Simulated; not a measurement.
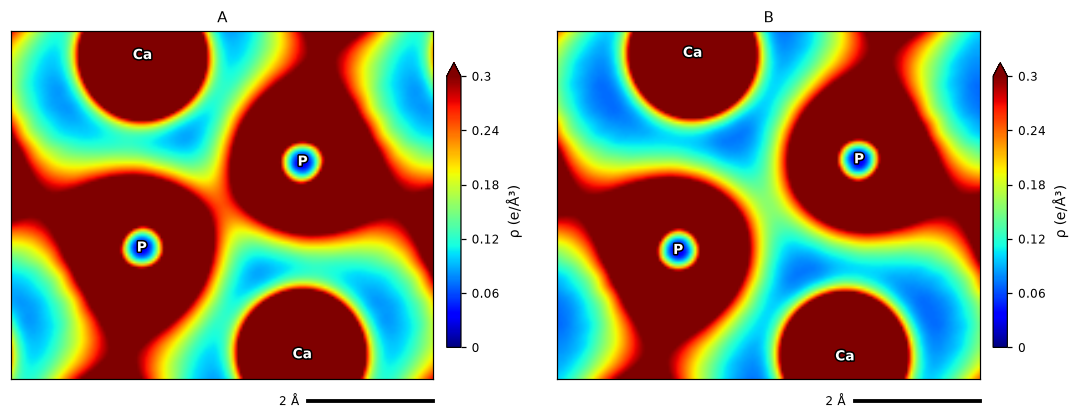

CaFe2P2. The valence charge density (pseudo) of two cells that differ in size and shape, on the (001) plane of each (indices in the axes of the calculation cell), at one length scale and on one colour scale; one has 15.0 and the other 16.0 Å³ an atom.

These are results of DFT PBE, scalar-relativistic, plane waves, PAW, not measurements.

The larger cell:

```
CELL_PARAMETERS angstrom
-1.92080 1.92080 5.41421
1.92080 -1.92080 5.41421
1.92080 1.92080 -5.41421
ATOMIC_POSITIONS crystal
Ca 0.00000 0.00000 0.00000
Fe 0.75000 0.25000 0.50000
Fe 0.25000 0.75000 0.50000
P 0.35053 0.35053 0.00000
P 0.64947 0.64947 0.00000
```

The smaller cell: a = 5.760 Å, b = 5.760 Å, c = 5.760 Å, α = 141.09°, β = 141.09°, γ = 56.20°.

> Which is the denser cell? Describe the effect of the change.

Panel A is the smaller cell, by 6 % in volume. From the larger cell to the smaller, the shortest Ca–P contact goes from 3.16 to 3.08 Å, and the density at its midpoint from 0.12 to 0.14 e/Å³; the pressure goes from −4.9 to −2.0 GPa.

Run times: of two timed runs behind this (PBE fixed-volume relaxation; inputs of 5 atoms), the shorter took 3.4 min of wall time and the longer 3.7 min, on one thread of Arm Neoverse V2. The hosts were shared, so the times are rough. The program was a development build.
